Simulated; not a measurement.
# YMg23O24: single-point calculation (part 2 of 3)

YMg23O24 (defect cell, 48 atoms in the cell); DFT PBE, scalar-relativistic, plane waves, PAW, spin-polarised; cutoff 420 eV, 2×2×2 k-mesh, Gaussian smearing of 0.05 eV, collinear spins. The structure derives from a Materials Project entry.

Output, continued
```
  k-point 1 ↑: bands = ["-66.6552", "-66.5635", "-66.5555", "-66.5316", "-66.5314", "-66.5099", "-66.5096", "-66.4169", "-66.4165", "-66.4071", "-66.4069", "-66.3209", "-66.3209", "-66.2457", "-66.2456", "-66.2192", "-66.2191", "-66.2004", "-66.2003", "-66.1920", "-66.1919", "-66.1710", "-66.1709", "-33.9297", "-33.4446", "-33.4119", "-33.4052", "-33.3503", "-33.3448", "-33.3276", "-33.3274", "-33.3270", "-33.3192", "-33.3138", "-33.2967", "-33.2959", "-33.2943", "-33.2933", "-33.2911", "-33.2676",
      "-33.2662", "-33.2659", "-33.2647", "-33.2646", "-33.2600", "-33.1960", "-33.1916", "-33.1902", "-33.1890", "-33.1857", "-33.1846", "-33.1774", "-33.1766", "-33.1631", "-33.1593", "-33.1568", "-33.1516", "-33.1015", "-33.1014", "-33.0914", "-33.0906", "-33.0688", "-33.0685", "-33.0283", "-33.0269", "-33.0080", "-33.0059", "-33.0022", "-33.0015", "-33.0014", "-32.9985", "-32.9821", "-32.9817", "-32.9802", "-32.9799", "-32.9757", "-32.9723", "-32.9681", "-32.9670", "-32.9599",
      "-32.9594", "-32.9580", "-32.9550", "-32.9546", "-32.9529", "-32.9505", "-32.9440", "-32.9426", "-32.9420", "-32.9325", "-32.9324", "-32.9223", "-32.9217", "-14.6248", "-14.6135", "-14.4334", "-10.8738", "-10.6595", "-10.4158", "-10.3269", "-10.2918", "-10.2198", "-10.2110", "-10.1647", "-10.1332", "-10.1143", "-10.0983", "-10.0911", "-10.0436", "-10.0312", "-10.0265", "-10.0141", "-9.9972", "-9.9822", "-9.9420", "-9.8800", "-9.8719", "-9.8506", "-9.8246", "-9.7849",
      "2.1562", "2.2233", "2.2600", "2.3085", "2.3510", "2.3923", "2.4502", "2.4680", "2.5111", "2.5638", "2.5714", "2.6001", "2.6519", "2.7363", "2.7917", "2.8526", "2.8759", "2.9328", "3.1482", "3.2575", "3.3663", "3.3784", "3.4904", "3.5314", "3.5831", "3.7696", "3.8222", "3.8507", "3.8718", "3.9251", "3.9286", "3.9720", "4.0701", "4.1183", "4.1334", "4.1880", "4.2034", "4.2618", "4.2708", "4.2977",
      "4.3156", "4.3436", "4.3961", "4.4210", "4.4326", "4.4757", "4.4870", "4.5381", "4.5416", "4.5775", "4.5854", "4.6193", "4.6372", "4.6374", "4.6497", "4.6606", "4.6726", "4.6954", "4.7131", "4.7344", "4.7649", "4.7926", "4.8166", "4.8244", "4.8558", "4.8698", "4.8806", "4.8851", "4.9047", "5.0431", "5.2125", "5.4246", "9.6547", "9.8648", "11.5385", "11.6335", "11.7273", "11.8546", "12.0355", "12.3100",
      "12.4221", "12.4801", "12.7079", "12.7392", "12.8050", "12.8124", "12.8860", "12.8987", "12.9629", "12.9945", "13.2557", "13.4277", "13.6348", "13.8721", "13.9717", "14.2635", "14.2939", "14.5584", "14.6195", "14.7932", "14.9536", "15.1984", "15.2359", "15.5278", "15.6499", "15.8469", "15.9108", "16.1634", "16.2181", "16.2940", "16.3597", "16.3801", "16.4230", "16.4839", "16.4883", "16.6142", "16.6312", "16.8700", "16.9817", "17.0993",
      "17.2813"]
  k-point 2 ↑: bands = ["-66.6552", "-66.5635", "-66.5555", "-66.5316", "-66.5314", "-66.5099", "-66.5096", "-66.4169", "-66.4165", "-66.4071", "-66.4069", "-66.3209", "-66.3209", "-66.2457", "-66.2456", "-66.2192", "-66.2191", "-66.2004", "-66.2003", "-66.1920", "-66.1919", "-66.1710", "-66.1710", "-33.9297", "-33.4446", "-33.4119", "-33.4052", "-33.3503", "-33.3448", "-33.3282", "-33.3276", "-33.3262", "-33.3193", "-33.3137", "-33.2966", "-33.2960", "-33.2942", "-33.2933", "-33.2913", "-33.2674",
      "-33.2663", "-33.2659", "-33.2648", "-33.2647", "-33.2600", "-33.1960", "-33.1916", "-33.1902", "-33.1890", "-33.1857", "-33.1847", "-33.1774", "-33.1766", "-33.1631", "-33.1593", "-33.1568", "-33.1516", "-33.1015", "-33.1014", "-33.0910", "-33.0910", "-33.0686", "-33.0686", "-33.0277", "-33.0276", "-33.0070", "-33.0069", "-33.0019", "-33.0018", "-33.0000", "-32.9999", "-32.9818", "-32.9817", "-32.9806", "-32.9806", "-32.9735", "-32.9734", "-32.9676", "-32.9676", "-32.9597",
      "-32.9597", "-32.9562", "-32.9562", "-32.9550", "-32.9549", "-32.9469", "-32.9468", "-32.9418", "-32.9417", "-32.9325", "-32.9325", "-32.9221", "-32.9221", "-14.6247", "-14.6140", "-14.4339", "-10.7445", "-10.6351", "-10.4618", "-10.4212", "-10.3560", "-10.2929", "-10.2433", "-10.1966", "-10.1589", "-10.1286", "-10.1057", "-10.0780", "-10.0399", "-10.0212", "-10.0079", "-9.9983", "-9.9318", "-9.9121", "-9.9092", "-9.8957", "-9.8485", "-9.8427", "-9.8194", "-9.7995",
      "2.2235", "2.2556", "2.3077", "2.3639", "2.3803", "2.4266", "2.5224", "2.5622", "2.5857", "2.6233", "2.6725", "2.6889", "2.7465", "2.7725", "2.8328", "2.8686", "2.8957", "2.9260", "2.9504", "3.0609", "3.1428", "3.3103", "3.5042", "3.5514", "3.6045", "3.6722", "3.6953", "3.7233", "3.8129", "3.8696", "3.9132", "3.9286", "3.9856", "4.0496", "4.0787", "4.0985", "4.1166", "4.1796", "4.2240", "4.2347",
      "4.2664", "4.2944", "4.3105", "4.3375", "4.3862", "4.3890", "4.4497", "4.4645", "4.4880", "4.5046", "4.5335", "4.6015", "4.6218", "4.6332", "4.6583", "4.6921", "4.7431", "4.7568", "4.8113", "4.8397", "4.8609", "4.9010", "4.9120", "4.9342", "4.9663", "4.9906", "5.0616", "5.0699", "5.0846", "5.1015", "5.1529", "5.1668", "10.3773", "10.3936", "11.2140", "11.3921", "11.5301", "11.6042", "11.8255", "11.9232",
      "12.3383", "12.4843", "12.5696", "12.8037", "12.9558", "13.1519", "13.2022", "13.2736", "13.3477", "13.3957", "13.4287", "13.5967", "13.5985", "13.6416", "13.7178", "13.8791", "13.9476", "14.2013", "14.7657", "14.8921", "14.9373", "15.2843", "15.3909", "15.4913", "15.5385", "15.6949", "15.8490", "16.0081", "16.2032", "16.2621", "16.2751", "16.3890", "16.5523", "16.5767", "16.6137", "16.6631", "16.7880", "16.8302", "16.8755", "16.9319",
      "17.1421"]
  k-point 7 ↓: bands = ["-66.6552", "-66.5635", "-66.5555", "-66.5316", "-66.5314", "-66.5099", "-66.5096", "-66.4169", "-66.4165", "-66.4071", "-66.4069", "-66.3209", "-66.3209", "-66.2457", "-66.2456", "-66.2192", "-66.2191", "-66.2004", "-66.2003", "-66.1920", "-66.1919", "-66.1710", "-66.1709", "-33.9297", "-33.4446", "-33.4119", "-33.4052", "-33.3503", "-33.3448", "-33.3283", "-33.3276", "-33.3261", "-33.3193", "-33.3136", "-33.2967", "-33.2959", "-33.2939", "-33.2933", "-33.2916", "-33.2674",
      "-33.2664", "-33.2661", "-33.2647", "-33.2645", "-33.2600", "-33.1960", "-33.1916", "-33.1902", "-33.1890", "-33.1857", "-33.1846", "-33.1775", "-33.1766", "-33.1631", "-33.1593", "-33.1568", "-33.1516", "-33.1015", "-33.1013", "-33.0914", "-33.0906", "-33.0693", "-33.0680", "-33.0283", "-33.0269", "-33.0077", "-33.0063", "-33.0026", "-33.0016", "-33.0008", "-32.9985", "-32.9826", "-32.9815", "-32.9805", "-32.9801", "-32.9756", "-32.9719", "-32.9680", "-32.9661", "-32.9602",
      "-32.9594", "-32.9574", "-32.9564", "-32.9543", "-32.9538", "-32.9491", "-32.9453", "-32.9425", "-32.9415", "-32.9324", "-32.9319", "-32.9236", "-32.9210", "-14.6246", "-14.6144", "-14.4341", "-10.6607", "-10.5756", "-10.4766", "-10.4187", "-10.3940", "-10.3874", "-10.2504", "-10.2010", "-10.1864", "-10.1636", "-10.1550", "-10.0959", "-10.0785", "-10.0287", "-9.9960", "-9.9723", "-9.9302", "-9.9254", "-9.8622", "-9.8519", "-9.8462", "-9.8128", "-9.8095", "-9.7689",
      "2.1231", "2.2065", "2.2494", "2.3577", "2.4526", "2.5681", "2.6275", "2.6731", "2.7035", "2.7496", "2.8017", "2.8724", "2.8763", "2.8869", "2.9263", "2.9661", "3.0253", "3.0919", "3.1754", "3.1775", "3.2222", "3.2285", "3.2478", "3.3019", "3.3027", "3.3541", "3.4317", "3.4368", "3.5259", "3.5702", "3.6201", "3.6965", "3.7179", "3.8016", "4.0026", "4.1244", "4.1259", "4.1522", "4.2884", "4.2896",
      "4.3120", "4.3187", "4.3882", "4.4186", "4.4415", "4.4638", "4.4684", "4.5285", "4.5418", "4.5555", "4.6139", "4.6596", "4.6677", "4.6809", "4.7439", "4.7812", "4.7935", "4.8117", "4.8492", "4.8747", "4.8860", "4.8988", "4.9296", "4.9499", "4.9675", "5.0496", "5.0519", "5.0628", "5.0694", "5.0715", "5.1687", "5.1984", "11.1260", "11.2738", "11.3714", "11.3729", "11.3922", "11.5696", "11.6627", "11.6663",
      "11.9832", "12.1445", "12.5072", "12.6463", "12.6580", "12.6889", "12.8002", "13.1869", "13.2996", "13.4607", "13.4929", "13.6623", "13.8921", "14.0118", "14.2315", "14.4021", "14.5645", "14.6399", "14.6584", "14.7624", "14.9277", "15.3358", "15.3672", "15.3909", "15.5479", "15.6001", "15.7471", "15.9409", "15.9577", "16.1186", "16.1808", "16.2336", "16.2372", "16.2632", "16.3312", "16.4246", "16.6396", "16.7298", "16.7376", "16.8158",
      "17.2560"]
--- Löwdin populations: 48 sites ---
  site symbol       q [e]    m [muB]
     0      Y     10.1800     0.0000
     1     Mg      8.4963     0.0000
     2     Mg      8.4819     0.0000
     3     Mg      8.4734     0.0000
     4     Mg      8.4844     0.0000
     5     Mg      8.4745     0.0000
     6     Mg      8.4832     0.0000
     7     Mg      8.4832     0.0000
     8     Mg      8.4844     0.0000
     9     Mg      8.4745     0.0000
    10     Mg      8.4734     0.0000
    11     Mg      8.4819     0.0000
    12     Mg      8.4794     0.0000
    13     Mg      8.4779     0.0000
    14     Mg      8.4767     0.0000
    15     Mg      8.4761     0.0000
    16     Mg      8.4855     0.0000
    17     Mg      8.4828     0.0000
    18     Mg      8.4831     0.0000
    19     Mg      8.4831     0.0000
    20     Mg      8.4855     0.0000
    21     Mg      8.4828     0.0000
    22     Mg      8.4761     0.0000
    23     Mg      8.4767     0.0000
    24      O      7.1751     0.0000
    25      O      7.3194     0.0000
    26      O      7.4009     0.0000
    27      O      7.4008     0.0000
    28      O      7.4066     0.0000
    29      O      7.4018     0.0000
    30      O      7.4053     0.0000
    31      O      7.4053     0.0000
    32      O      7.4066     0.0000
    33      O      7.4018     0.0000
    34      O      7.4008     0.0000
    35      O      7.4009     0.0000
    36      O      7.3908     0.0000
    37      O      7.1591     0.0000
    38      O      7.4026     0.0000
    39      O      7.1546     0.0000
    40      O      7.3978     0.0000
    41      O      7.4081     0.0000
    42      O      7.4080     0.0000
    43      O      7.4080     0.0000
    44      O      7.3978     0.0000
    45      O      7.4081     0.0000
    46      O      7.1546     0.0000
    47      O      7.4026     0.0000
  spilling = 0.008171 (of n_electrons = 385.000000)
--- Bader charges: 48 sites ---
  site symbol  charge [e]  shift [e]    m [muB]
     0      Y      2.0469     0.0004     0.0000
     1     Mg      1.6938     0.0054     0.0000
     2     Mg      1.6955     0.0060     0.0000
     3     Mg      1.6970     0.0060     0.0000
     4     Mg      1.6961     0.0061     0.0000
     5     Mg      1.6973     0.0060     0.0000
     6     Mg      1.6977     0.0058     0.0000
     7     Mg      1.6977     0.0058     0.0000
     8     Mg      1.6961     0.0061     0.0000
     9     Mg      1.6973     0.0060     0.0000
    10     Mg      1.6969     0.0060     0.0000
    11     Mg      1.6956     0.0060     0.0000
    12     Mg      1.6946     0.0055     0.0000
    13     Mg      1.6965     0.0057     0.0000
    14     Mg      1.6948     0.0058     0.0000
    15     Mg      1.6960     0.0057     0.0000
    16     Mg      1.6971     0.0058     0.0000
    17     Mg      1.6983     0.0058     0.0000
    18     Mg      1.6974     0.0058     0.0000
    19     Mg      1.6974     0.0058     0.0000
    20     Mg      1.6971     0.0058     0.0000
    21     Mg      1.6983     0.0058     0.0000
    22     Mg      1.6960     0.0057     0.0000
    23     Mg      1.6947     0.0058     0.0000
    24      O     -1.6434     0.0038     0.0000
    25      O     -1.7196     0.0046     0.0000
    26      O     -1.7316     0.0059     0.0000
    27      O     -1.7286     0.0059     0.0000
    28      O     -1.7262     0.0060     0.0000
    29      O     -1.7261     0.0060     0.0000
    30      O     -1.7245     0.0059     0.0000
    31      O     -1.7245     0.0059     0.0000
    32      O     -1.7262     0.0060     0.0000
    33      O     -1.7261     0.0060     0.0000
    34      O     -1.7286     0.0059     0.0000
    35      O     -1.7316     0.0059     0.0000
    36      O     -1.7478     0.0056     0.0000
    37      O     -1.6166     0.0042     0.0000
    38      O     -1.7323     0.0059     0.0000
    39      O     -1.6205     0.0042     0.0000
    40      O     -1.7303     0.0059     0.0000
    41      O     -1.7253     0.0063     0.0000
    42      O     -1.7242     0.0063     0.0000
    43      O     -1.7242     0.0063     0.0000
    44      O     -1.7303     0.0059     0.0000
    45      O     -1.7253     0.0063     0.0000
    46      O     -1.6204     0.0042     0.0000
    47      O     -1.7323     0.0059     0.0000
  estimated error of the sums over rays = 4.6e-4 e
```

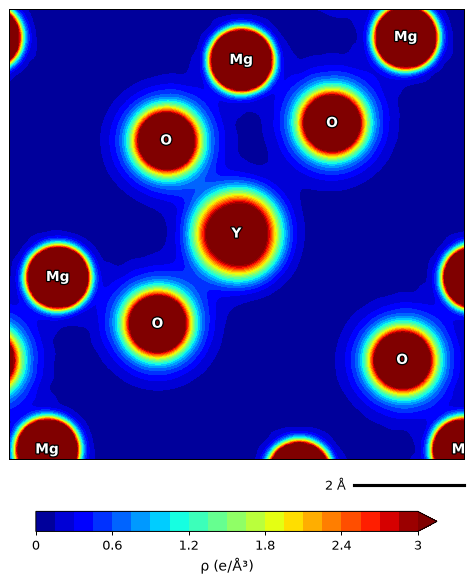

Fig. 1: Valence pseudo-density on the (001) plane of the calculation cell. Y–O (2.12 Å): ρ at the midpoint is about 0.62 e/Å³. Mg–O (1.98 Å): the density is about 0.45 e/Å³ at the midpoint. Mg–O (2.07 Å): the density is about 0.38 e/Å³ at the midpoint. Y–O (2.18 Å): ρ is about 0.54 e/Å³ halfway. Away from the nuclei the density in this plane falls to 0.02 e/Å³ at its lowest. In a PAW calculation such maps are meaningful between the atoms, not at the nuclei.

This output came from the following input.

The input
```yaml
crystal:
  lattice:
    - [-4.96168, 2.864628, -4.982882]
    - [4.96168, -2.864628, -4.982882]
    - [-4.96168, -8.593883, 4.982881]
  atoms:
    - { symbol: "Y", position: [1.0133674532, 0.8464549359, 0.8330875808], spin: 0.2 }
    - { symbol: Mg, position: [0.4865323139, 0.3231616192, 0.8330818548] }
    - { symbol: Mg, position: [0.163648432, 0.4897157728, 0.6587889744] }
    - { symbol: Mg, position: [0.6601323639, 0.9999774599, 0.663053324] }
    - { symbol: Mg, position: [0.3285569884, 0.1642854095, 0.4969568372] }
    - { symbol: Mg, position: [0.8291716159, 0.660481483, 0.4916962465] }
    - { symbol: Mg, position: [0.5009318024, 0.8322741376, 0.3345463778] }
    - { symbol: Mg, position: [0.9994596195, 0.3308046773, 0.3316135399] }
    - { symbol: Mg, position: [0.6646782484, 0.5004012296, 0.1692081357] }
    - { symbol: Mg, position: [0.1705671328, 1.0018677012, 0.1744727427] }
    - { symbol: Mg, position: [0.8301464183, 0.1699848247, 0.003107163] }
    - { symbol: Mg, position: [0.3379589349, 0.6640113291, 0.0073760212] }
    - { symbol: Mg, position: [0.5701940108, 0.7411520737, 0.8330779316] }
    - { symbol: Mg, position: [0.083845598, 0.2676143032, 0.8330803899] }
    - { symbol: Mg, position: [0.7378784336, 0.4066404027, 0.6637049951] }
    - { symbol: Mg, position: [0.2570851107, 0.916845703, 0.6583899697] }
    - { symbol: Mg, position: [0.9137422985, 0.0800606251, 0.4979141316] }
    - { symbol: Mg, position: [0.4179983662, 0.581415883, 0.4985321858] }
    - { symbol: Mg, position: [0.0832007384, 0.7467505667, 0.3313300454] }
    - { symbol: Mg, position: [0.5849488851, 0.2484997882, 0.334831631] }
    - { symbol: Mg, position: [0.2489044115, 0.4152208476, 0.1682440607] }
    - { symbol: Mg, position: [0.7525571905, 0.9159585342, 0.167627545] }
    - { symbol: Mg, position: [0.4317808613, 0.0915465912, 0.007768421] }
    - { symbol: Mg, position: [0.9072602536, 0.5760009176, 0.0024601088] }
    - { symbol: O, position: [0.7938006498, 0.6279248125, 0.833088925], spin: 0.2 }
    - { symbol: O, position: [0.2805170916, 0.1146742356, 0.8330817216] }
    - { symbol: O, position: [0.959492171, 0.3000941366, 0.6625238037] }
    - { symbol: O, position: [0.4706196455, 0.7964385763, 0.6674332516] }
    - { symbol: O, position: [0.1299111918, 0.9651180741, 0.4956657148] }
    - { symbol: O, position: [0.6349997558, 0.4659132961, 0.5009372442] }
    - { symbol: O, position: [0.3008765866, 0.6329249458, 0.3336395114] }
    - { symbol: O, position: [0.8003128476, 0.1323601288, 0.332517197] }
    - { symbol: O, position: [0.4673212537, 0.3025303627, 0.170500128] }
    - { symbol: O, position: [0.967152378, 0.7980529346, 0.1652253422] }
    - { symbol: O, position: [0.6362648651, 0.962077656, -0.0012709847] }
    - { symbol: O, position: [0.1300597924, 0.4706530981, 0.0036388589] }
    - { symbol: O, position: [0.3692135928, 0.5401566806, 0.8330796369] }
    - { symbol: O, position: [0.8762963484, 0.0721660902, 0.8330852184], spin: 0.2 }
    - { symbol: O, position: [0.536761844, 0.211034296, 0.6670914371] }
    - { symbol: O, position: [0.0560722473, 0.7092484317, 0.6516656098], spin: 0.2 }
    - { symbol: O, position: [0.7174101582, 0.8809070301, 0.5014953112] }
    - { symbol: O, position: [0.2177107751, 0.3808441719, 0.4960963958] }
    - { symbol: O, position: [0.8841562413, 0.546169807, 0.3295203303] }
    - { symbol: O, position: [0.3877224551, 0.0497311008, 0.3366486555] }
    - { symbol: O, position: [0.0489907624, 0.212487131, 0.1646640714] }
    - { symbol: O, position: [0.5547092114, 0.7178272816, 0.1700681255] }
    - { symbol: O, position: [0.2375035006, 0.8906740008, 0.014506413], spin: 0.2 }
    - { symbol: O, position: [0.7027505844, 0.3770167891, -0.0009268492] }
magnetization:
  spin_polarized: true
basis:
  ecutwfc: 420
  fft_grid_basis: typed
kpoints:
  mp_grid: { grid: [2, 2, 2] }
hamiltonian:
  xc: pbe
  pseudopotentials: { kind: paw }
scf:
  occupations: { method: gaussian, width: 0.05 }
output:
  forces: true
  stress: false
  eigenvalues: true
  bader: true
  write_density: true
  volumetric_format: npy
  populations: true
```

Launch command:
```bash
dft run input.yaml --threads 4 --pin off --max-ram 10240MiB --backend cpu --events-out ev --progress --plain --runs-dir out
```

Time and hardware: the run behind this (48 atoms in its input) needed 3 min of wall time on 4 threads of Intel Xeon Platinum 8375C (Ice Lake), with a peak memory of 3.5 GiB. The host was shared with other jobs. The program was a development build.
